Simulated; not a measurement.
## Geometry relaxation of Ge$_{2}$H (part 1 of 2)

- system: Ge$_{2}$H (slab, 24 atoms in the cell)
- method: DFT PBE+D3(BJ), scalar-relativistic, plane waves, PAW, no spin polarisation

The structure derives from an entry of the Crystallography Open Database. The input holds or restrains some coordinates. It belongs to a series of runs on one base structure; here: clean slab, lower planes held.

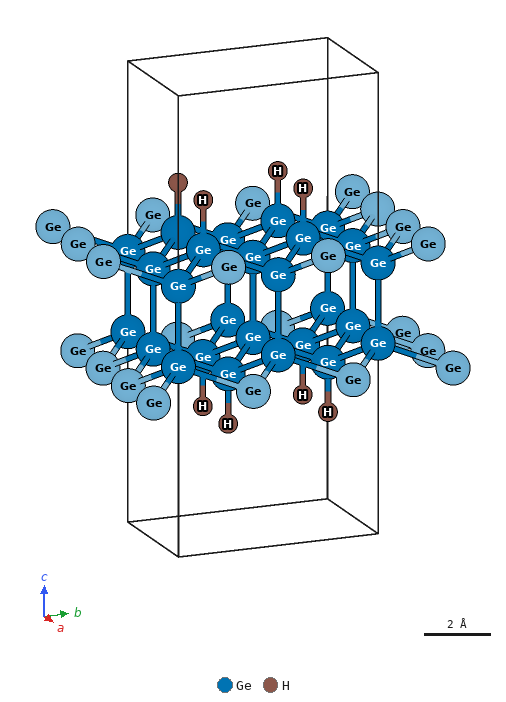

Fig. 1: The input geometry (ball-and-stick view of the cell of the calculation, with the vacuum cut short, seen slightly off an axis; neighbours outside the cell are drawn fainter). An atom can appear more than once, as a periodic image. Near neighbours in the periodic cell (some may lie outside the picture): Ge has 3 Ge at 2.47 Å and 1 H at 1.53 Å; Ge has 4 Ge at 2.47 Å; H has 1 Ge at 1.53 Å.

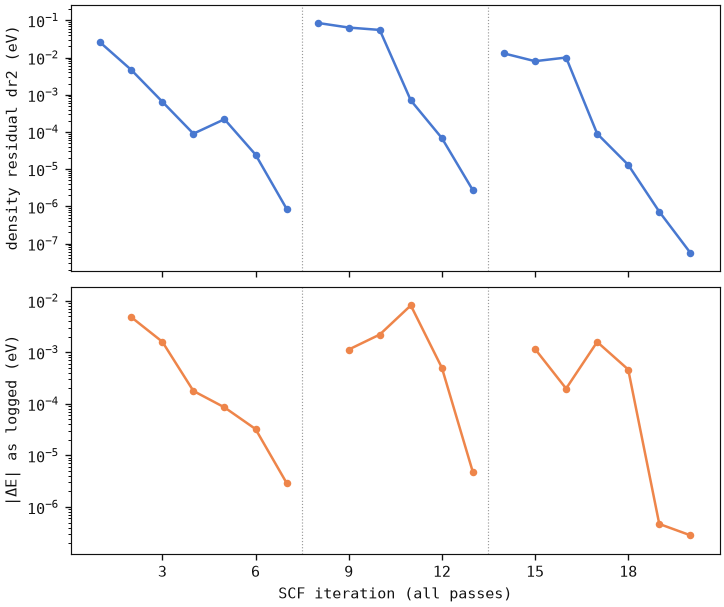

Fig. 2: Convergence of the self-consistent field: density residual dr2 and size of the energy change against the SCF iteration. The dotted lines part the SCF passes of the relaxation: geometry steps, rejected trials and re-solves on a re-selected basis. The passes take 7, 6 and 7 iterations.

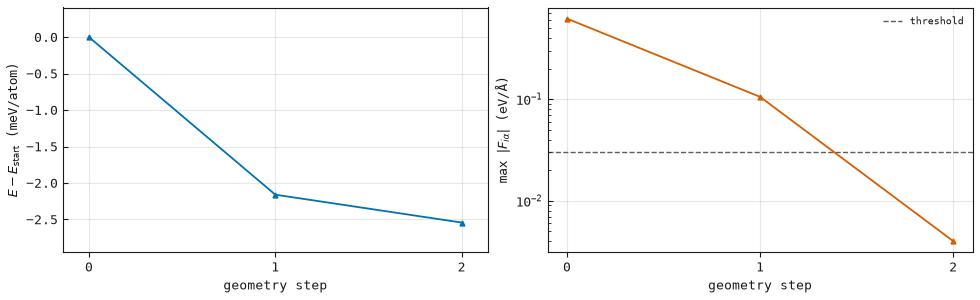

Fig. 3: Progress of the restrained relaxation, step by step (the first geometry is step 0 here and step 1 in the log).

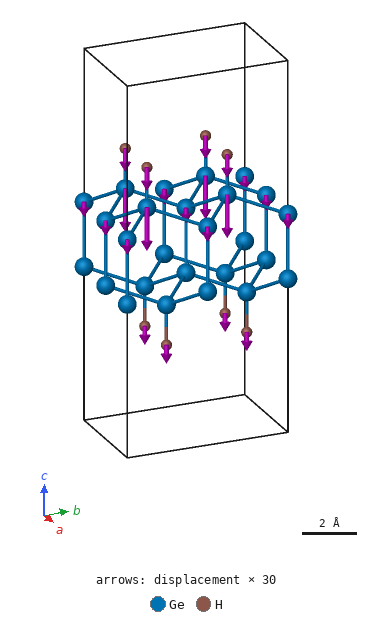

Fig. 4: The starting structure with the displacements as pink arrows, magnified 30 times (ball-and-stick view of the cell of the calculation, with the vacuum cut short, seen slightly off an axis). The energy falls by 2.5 meV per atom in 2 geometry steps. The largest force component left free by the constraints goes from 0.62 to 0.004 eV/Å. The largest moves, 0.055 Å, are those of Ge13, Ge14, Ge15 and Ge16. By element the largest moves are Ge 0.055 Å, H 0.030 Å. The cell doesn't change. Distances before and after: Ge13–H21 1.530 → 1.555 Å, Ge1–H17 1.530 → 1.554 Å, Ge5–Ge11 2.468 → 2.448 Å, Ge10–Ge13 2.468 → 2.456 Å. (Atoms are counted from 1 in the order of the input.)

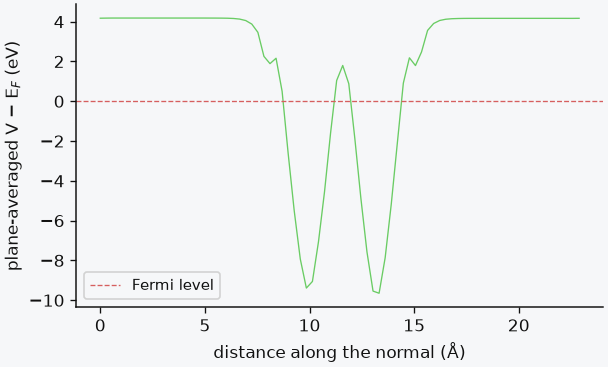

Fig. 5: Plane average of the electrostatic potential energy of an electron across the cell, from the Fermi level. The vacuum level lies 4.17 eV above the Fermi level.

The input and output of the run follow.

**Input**
```yaml
crystal:
  lattice:
    - [8.0601468051, 0.0, 0.0]
    - [-4.0300734025, 6.9802918914, 0.0]
    - [0.0, 0.0, 23.1731764426]
  atoms:
    - { symbol: Ge, position: [0.6666666667, 0.3333333333, 0.4112513459] }
    - { symbol: Ge, position: [0.6666666667, 0.8333333333, 0.4112513459] }
    - { symbol: Ge, position: [0.1666666667, 0.3333333333, 0.4112513459] }
    - { symbol: Ge, position: [0.1666666667, 0.8333333333, 0.4112513459] }
    - { symbol: Ge, position: [0.5, 0.5, 0.4467508075] }
    - { symbol: Ge, position: [0.5, 0.0, 0.4467508075] }
    - { symbol: Ge, position: [0.0, 0.5, 0.4467508075] }
    - { symbol: Ge, position: [0.0, 0.0, 0.4467508075] }
    - { symbol: Ge, position: [0.0, 0.5, 0.5532491925] }
    - { symbol: Ge, position: [0.0, 0.0, 0.5532491925] }
    - { symbol: Ge, position: [0.5, 0.5, 0.5532491925] }
    - { symbol: Ge, position: [0.5, 0.0, 0.5532491925] }
    - { symbol: Ge, position: [0.8333333333, 0.6666666667, 0.5887486541] }
    - { symbol: Ge, position: [0.8333333333, 0.1666666667, 0.5887486541] }
    - { symbol: Ge, position: [0.3333333333, 0.6666666667, 0.5887486541] }
    - { symbol: Ge, position: [0.3333333333, 0.1666666667, 0.5887486541] }
    - { symbol: H, position: [0.6666666667, 0.3333333333, 0.3452267332] }
    - { symbol: H, position: [0.6666666667, 0.8333333333, 0.3452267332] }
    - { symbol: H, position: [0.1666666667, 0.3333333333, 0.3452267332] }
    - { symbol: H, position: [0.1666666667, 0.8333333333, 0.3452267332] }
    - { symbol: H, position: [0.8333333333, 0.6666666667, 0.6547732668] }
    - { symbol: H, position: [0.8333333333, 0.1666666667, 0.6547732668] }
    - { symbol: H, position: [0.3333333333, 0.6666666667, 0.6547732668] }
    - { symbol: H, position: [0.3333333333, 0.1666666667, 0.6547732668] }
basis:
  ecutwfc: 420
kpoints:
  mp_grid: { grid: [3, 3, 1] }
hamiltonian:
  xc: pbe
  dispersion: d3bj
scf:
  occupations: { method: gaussian, width: 0.1 }
output:
  forces: true
  eigenvalues: true
relax:
  adjacent_minimum: "off"
  f_tol: 0.03
  max_steps: 70
  constraints: [{ sites: [0, 1, 2, 3, 4, 5, 6, 7] }]
efield:
  axis: 3
  dipole_correction: true
  ramp_width: 0.04
```

Launch command:
```bash
dft run input.yaml --threads 4 --pin off --max-ram 10240MiB --backend cpu --events-out ev --progress --plain --runs-dir out
```

**What the program printed**
```
Engine: dft, x86_64-unknown-linux-gnu
Pseudopotentials: kind: paw
Pseudopotential: Ge, paw, valence charge 14, recommended cutoff 420 eV (normal), Ge.paw
Pseudopotential: H, paw, valence charge 1, recommended cutoff 420 eV (normal), H.paw
Functional definition: PBE
  parameter kappa = 0.804
  parameter beta = 0.06672455060314922
  exchange = pbe_x(kappa = kappa, mu = beta*pi^2/3)
  correlation = pbe_c(beta = beta)
Crystal: 24 atoms, lattice volume = 1303.773 Å³
Basis set: ecut = 420 eV, 25511 PW (Γ), exchange–correlation on 108×108×320 points (8 copies of the dense FFT grid, shifted against one another)
Bands: 140, of which v1, the nominal top of the filled ones, is band 116 counted from 1 (115 counted from 0)
Symmetry: 24 space group operations
k-points: 3 of 9 (time reversal used)
Non-local potential: Ge, projectors of the file, l = 0: 2, l = 1: 2, l = 2: 3, l = 3: 1
Non-local potential: H, projectors of the file, l = 0: 2, l = 1: 1
PAW form: soft (Blöchl's): semilocal exchange-correlation on the pseudo side does not see the compensation charge
PAW one-centre angular grid: Ge, 590 points (default); XC on 64 Gauss nodes
PAW one-centre angular grid: H, 110 points (default); XC on 64 Gauss nodes
Initial density: superposition of atomic densities (neutral atoms: chi_scale 0, normalization atom), corrected by the library's trained network
Initial wavefunctions: pseudopotential atomic-orbital guess
Functional: x = pbe(κ = 0.804, μ = 0.2195149727645171), c = pbe(β = 0.06672455060314922)
SCF iter   1: F=—  HF=-68848.087880 eV  |F-HF|=—  |Δ(HF+E_count)|=         —  Δρ=1.06e-3  dr2=2.54e-2  ethr=1.77e-3  p=0.000 e·Å  D=7.51e-16 V/Å  ΔV_dip=-0.00 eV  dr2_dipole=1.49e-8  V_vac-E_F(+/−)=4.27/4.27 eV  ⟨swp⟩=6.3  Hψ=1575  notcnv=0  defer=2
efield: sawtooth ramp at fractional position 0.9800 (placed from the atoms, in the widest stretch of the axis that holds none; the zero of the levels goes with the place), width 0.0400; the density the first Hamiltonian is built on has a dipole p = 0.000 e·Å; the dipole correction subtracts the counter field D = 7.51e-16 V/Å, which shifts the + side's vacuum level by -0.00 eV against the − side's; the planar-averaged density in the ramp window peaks in size at 2.2e-5 e/Å³
preconditioner: auto → Resta (q_TF=auto, 2.046 Å⁻¹)  ε∞=1.5  [insulator: Δε(μ)=0.748 eV  Ē_g=21.796 eV  σ=0.100 eV  W_gap=1.00  n_scr=188 (ndim 8)  ℏωp=15.7 eV  f_vac=0.652  D(μ)=0.00/eV (n_scr^D=0)  ε∞_Penn≈1.5  vacuum switching on, ρ_ref=3.4e-2 e/Å³]
SCF iter   2: F=—  HF=-68848.083082 eV  |F-HF|=—  |Δ(HF+E_count)|=   4.80e-3  Δρ=4.82e-4  dr2=4.65e-3  ethr=1.10e-5  p=-0.000 e·Å  D=-2.31e-5 V/Å  ΔV_dip=0.00 eV  dr2_dipole=1.09e-7  V_vac-E_F(+/−)=4.15/4.15 eV  ⟨swp⟩=2.0  Hψ=831  notcnv=0  defer=2
SCF iter   3: F=—  HF=-68848.084682 eV  |F-HF|=—  |Δ(HF+E_count)|=   1.60e-3  Δρ=2.13e-4  dr2=6.50e-4  ethr=2.00e-6  p=0.001 e·Å  D=6.94e-5 V/Å  ΔV_dip=-0.00 eV  dr2_dipole=1.13e-6  V_vac-E_F(+/−)=4.09/4.10 eV  ⟨swp⟩=2.0  Hψ=720  notcnv=0  defer=2
SCF iter   4: F=—  HF=-68848.084860 eV  |F-HF|=—  |Δ(HF+E_count)|=   1.78e-4  Δρ=7.30e-5  dr2=9.00e-5  ethr=2.80e-7  p=-0.001 e·Å  D=-1.22e-4 V/Å  ΔV_dip=0.00 eV  dr2_dipole=3.60e-6  V_vac-E_F(+/−)=4.07/4.06 eV  ⟨swp⟩=2.0  Hψ=720  notcnv=0  defer=2
SCF iter   5: F=—  HF=-68848.084945 eV  |F-HF|=—  |Δ(HF+E_count)|=   8.55e-5  Δρ=4.27e-5  dr2=2.20e-4  ethr=3.88e-8  p=0.003 e·Å  D=4.69e-4 V/Å  ΔV_dip=-0.01 eV  dr2_dipole=5.13e-5  V_vac-E_F(+/−)=4.06/4.07 eV  ⟨swp⟩=2.7  Hψ=722  notcnv=0  defer=2
SCF iter   6: F=—  HF=-68848.084913 eV  |F-HF|=—  |Δ(HF+E_count)|=   3.25e-5  Δρ=1.63e-5  dr2=2.47e-5  ethr=3.88e-8  p=-0.001 e·Å  D=-1.92e-4 V/Å  ΔV_dip=0.00 eV  dr2_dipole=8.57e-6  V_vac-E_F(+/−)=4.06/4.06 eV  ⟨swp⟩=2.0  Hψ=441  notcnv=0  defer=2
SCF iter   7: F=-68848.084912 eV  HF=-68848.084910 eV  |F-HF|=1.96e-6  |Δ(HF+E_count)|=   2.93e-6  Δρ=8.15e-6  dr2=8.66e-7  ethr=9.70e-9  p=0.000 e·Å  D=2.63e-6 V/Å  ΔV_dip=-0.00 eV  dr2_dipole=1.54e-9  V_vac-E_F(+/−)=4.06/4.06 eV  ⟨swp⟩=12.0  Hψ=1650  notcnv=0
SCF 1 converged in 7 iterations: F = -68848.084912 eV  dr2 = 8.66e-7
  greatest PAW one-centre occupation: 0.998 electrons in one spin orbital (limit 2), on the Ge atom at site 3 (counted from 0), in its partial waves of l = 2
relax step   1: F+E_penalty+E_count = -68848.08491167 eV  Δ(F+E_penalty+E_count) = +0.000e0 eV  max|allowed force component| = 6.213e-1 eV/Å  Δτ_max = 0.0000 Å  (7 SCF iters, dr2 threshold 2.25e-5 eV, accepted)
Initial density: handed on by an earlier stage of this run
Initial wavefunctions: those handed on with the density
iter 1 solved again at ethr=3.57e-5 eV; its pass at ethr=3.10e-3 eV (dr2=8.29e-2 eV) is discarded
SCF iter   1: F=—  HF=-68848.148700 eV  |F-HF|=—  |Δ(HF+E_count)|=         —  Δρ=3.21e-3  dr2=8.51e-2  ethr=3.57e-5  p=0.000 e·Å  D=3.86e-6 V/Å  ΔV_dip=-0.00 eV  dr2_dipole=5.83e-3  V_vac-E_F(+/−)=4.14/4.14 eV  ⟨swp⟩=2.0  Hψ=1237  notcnv=0  defer=45
efield: sawtooth ramp at fractional position 0.9800 (handed on by an earlier solve), width 0.0400; the density the first Hamiltonian is built on has a dipole p = 0.000 e·Å; the dipole correction subtracts the counter field D = 3.86e-6 V/Å, which shifts the + side's vacuum level by -0.00 eV against the − side's; the planar-averaged density in the ramp window peaks in size at 1.3e-5 e/Å³
preconditioner: auto → Resta (q_TF=auto, 2.046 Å⁻¹)  ε∞=1.5  [insulator: Δε(μ)=0.665 eV  Ē_g=21.825 eV  σ=0.100 eV  W_gap=1.00  n_scr=188 (ndim 8)  ℏωp=15.7 eV  f_vac=0.653  D(μ)=0.00/eV (n_scr^D=0)  ε∞_Penn≈1.5  vacuum switching on, ρ_ref=3.5e-2 e/Å³]
SCF iter   2: F=—  HF=-68848.147574 eV  |F-HF|=—  |Δ(HF+E_count)|=   1.13e-3  Δρ=1.38e-3  dr2=6.39e-2  ethr=3.57e-5  p=0.101 e·Å  D=1.40e-2 V/Å  ΔV_dip=-0.33 eV  dr2_dipole=2.27e-2  V_vac-E_F(+/−)=4.00/4.32 eV  ⟨swp⟩=2.0  Hψ=455  notcnv=0  defer=45
SCF iter   3: F=—  HF=-68848.145368 eV  |F-HF|=—  |Δ(HF+E_count)|=   2.21e-3  Δρ=1.28e-3  dr2=5.51e-2  ethr=2.75e-5  p=-0.040 e·Å  D=-5.55e-3 V/Å  ΔV_dip=0.13 eV  dr2_dipole=1.72e-2  V_vac-E_F(+/−)=4.24/4.11 eV  ⟨swp⟩=2.3  Hψ=480  notcnv=0  defer=45
SCF iter   4: F=—  HF=-68848.137243 eV  |F-HF|=—  |Δ(HF+E_count)|=   8.12e-3  Δρ=2.27e-4  dr2=7.05e-4  ethr=2.38e-5  p=0.017 e·Å  D=2.34e-3 V/Å  ΔV_dip=-0.05 eV  dr2_dipole=2.24e-5  V_vac-E_F(+/−)=4.19/4.24 eV  ⟨swp⟩=2.0  Hψ=421  notcnv=0  defer=45
SCF iter   5: F=—  HF=-68848.136741 eV  |F-HF|=—  |Δ(HF+E_count)|=   5.02e-4  Δρ=7.63e-5  dr2=6.86e-5  ethr=3.04e-7  p=0.012 e·Å  D=1.68e-3 V/Å  ΔV_dip=-0.04 eV  dr2_dipole=3.57e-7  V_vac-E_F(+/−)=4.19/4.23 eV  ⟨swp⟩=2.0  Hψ=499  notcnv=0  defer=45
SCF iter   6: F=-68848.136747 eV  HF=-68848.136746 eV  |F-HF|=1.01e-6  |Δ(HF+E_count)|=   4.71e-6  Δρ=1.72e-5  dr2=2.71e-6  ethr=1.04e-8  p=0.010 e·Å  D=1.35e-3 V/Å  ΔV_dip=-0.03 eV  dr2_dipole=1.29e-7  V_vac-E_F(+/−)=4.19/4.23 eV  ⟨swp⟩=11.0  Hψ=1761  notcnv=0
SCF 2 converged in 6 iterations: F = -68848.136747 eV  dr2 = 2.71e-6
  greatest PAW one-centre occupation: 0.998 electrons in one spin orbital (limit 2), on the Ge atom at site 15 (counted from 0), in its partial waves of l = 2
relax step   2: F+E_penalty+E_count = -68848.13674690 eV  Δ(F+E_penalty+E_count) = -5.184e-2 eV  max|allowed force component| = 1.056e-1 eV/Å  Δτ_max = 0.0806 Å  (6 SCF iters, dr2 threshold 2.41e-5 eV, accepted)
SCF iter   1: F=—  HF=-68848.148947 eV  |F-HF|=—  |Δ(HF+E_count)|=         —  Δρ=1.20e-3  dr2=1.29e-2  ethr=5.54e-5  p=0.010 e·Å  D=1.35e-3 V/Å  ΔV_dip=-0.03 eV  dr2_dipole=7.18e-4  V_vac-E_F(+/−)=4.16/4.19 eV  ⟨swp⟩=2.3  Hψ=644  notcnv=0  defer=45
efield: sawtooth ramp at fractional position 0.9800 (handed on by an earlier solve), width 0.0400; the density the first Hamiltonian is built on has a dipole p = 0.010 e·Å; the dipole correction subtracts the counter field D = 1.35e-3 V/Å, which shifts the + side's vacuum level by -0.03 eV against the − side's; the planar-averaged density in the ramp window peaks in size at 1.6e-5 e/Å³
preconditioner: auto → Resta (q_TF=auto, 2.046 Å⁻¹)  ε∞=1.5  [insulator: Δε(μ)=0.670 eV  Ē_g=21.808 eV  σ=0.100 eV  W_gap=1.00  n_scr=188 (ndim 8)  ℏωp=15.7 eV  f_vac=0.650  D(μ)=0.00/eV (n_scr^D=0)  ε∞_Penn≈1.5  vacuum switching on, ρ_ref=3.4e-2 e/Å³]
SCF iter   2: F=—  HF=-68848.147783 eV  |F-HF|=—  |Δ(HF+E_count)|=   1.16e-3  Δρ=5.20e-4  dr2=7.98e-3  ethr=5.57e-6  p=-0.026 e·Å  D=-3.61e-3 V/Å  ΔV_dip=0.08 eV  dr2_dipole=2.68e-3  V_vac-E_F(+/−)=4.23/4.15 eV  ⟨swp⟩=2.0  Hψ=554  notcnv=0  defer=45
SCF iter   3: F=—  HF=-68848.147981 eV  |F-HF|=—  |Δ(HF+E_count)|=   1.98e-4  Δρ=4.53e-4  dr2=1.00e-2  ethr=3.44e-6  p=0.029 e·Å  D=3.99e-3 V/Å  ΔV_dip=-0.09 eV  dr2_dipole=3.45e-3  V_vac-E_F(+/−)=4.14/4.23 eV  ⟨swp⟩=2.0  Hψ=436  notcnv=0  defer=45
SCF iter   4: F=—  HF=-68848.146387 eV  |F-HF|=—  |Δ(HF+E_count)|=   1.59e-3  Δρ=9.12e-5  dr2=8.99e-5  ethr=3.44e-6  p=0.001 e·Å  D=1.92e-4 V/Å  ΔV_dip=-0.00 eV  dr2_dipole=9.04e-6  V_vac-E_F(+/−)=4.18/4.18 eV  ⟨swp⟩=2.0  Hψ=434  notcnv=0  defer=45
SCF iter   5: F=—  HF=-68848.145923 eV  |F-HF|=—  |Δ(HF+E_count)|=   4.64e-4  Δρ=3.37e-5  dr2=1.31e-5  ethr=3.88e-8  p=0.004 e·Å  D=5.29e-4 V/Å  ΔV_dip=-0.01 eV  dr2_dipole=1.83e-8  V_vac-E_F(+/−)=4.17/4.18 eV  ⟨swp⟩=2.0  Hψ=494  notcnv=0  defer=45
SCF iter   6: F=—  HF=-68848.145922 eV  |F-HF|=—  |Δ(HF+E_count)|=   4.69e-7  Δρ=7.96e-6  dr2=7.24e-7  ethr=5.64e-9  p=0.005 e·Å  D=6.41e-4 V/Å  ΔV_dip=-0.01 eV  dr2_dipole=2.81e-9  V_vac-E_F(+/−)=4.17/4.18 eV  ⟨swp⟩=2.0  Hψ=480  notcnv=0  defer=45
SCF iter   7: F=-68848.145922 eV  HF=-68848.145922 eV  |F-HF|=1.23e-7  |Δ(HF+E_count)|=   2.83e-7  Δρ=2.56e-6  dr2=5.69e-8  ethr=4.31e-11  p=0.005 e·Å  D=6.71e-4 V/Å  ΔV_dip=-0.02 eV  dr2_dipole=1.66e-11  V_vac-E_F(+/−)=4.17/4.18 eV  ⟨swp⟩=10.0  Hψ=2068  notcnv=0
SCF 3 converged in 7 iterations: F = -68848.145922 eV  dr2 = 5.69e-8
relax step   3: F+E_penalty+E_count = -68848.14592246 eV  Δ(F+E_penalty+E_count) = -9.176e-3 eV  max|allowed force component| = 4.014e-3 eV/Å  Δτ_max = 0.0318 Å  (7 SCF iters, accepted)
SCF converged after 7 iterations
Free energy (F): -68848.145922 eV
Harris-Foulkes:  -68848.145922 eV  (|F-HF|=1.23e-7)
Internal energy: -68848.145922 eV  (E = F + TS)
E sigma→0 (E₀):  -68848.145922 eV
Entropy (-TS):   -0.000000 eV (-0.000 meV/atom)
Fermi energy:    -0.513294 eV
Dipole field:    D = 0.000673 V/Å  (p = 0.004852 e·Å, saw-weighted, corrected)
Work function:   Φ+ = 4.1676 eV   Φ− = 4.1832 eV
Levels:          The Fermi level and band energies are counted from a zero that moves with the ramp; work functions are not
```

Time and hardware: a run of the PBE+D3(BJ) relaxation behind this (24 atoms in its input) took 21 s (wall time) on 4 threads of Intel Xeon 6975P-C (Granite Rapids), with a peak memory of 2.4 GiB. The host was shared, and the program was a development build.
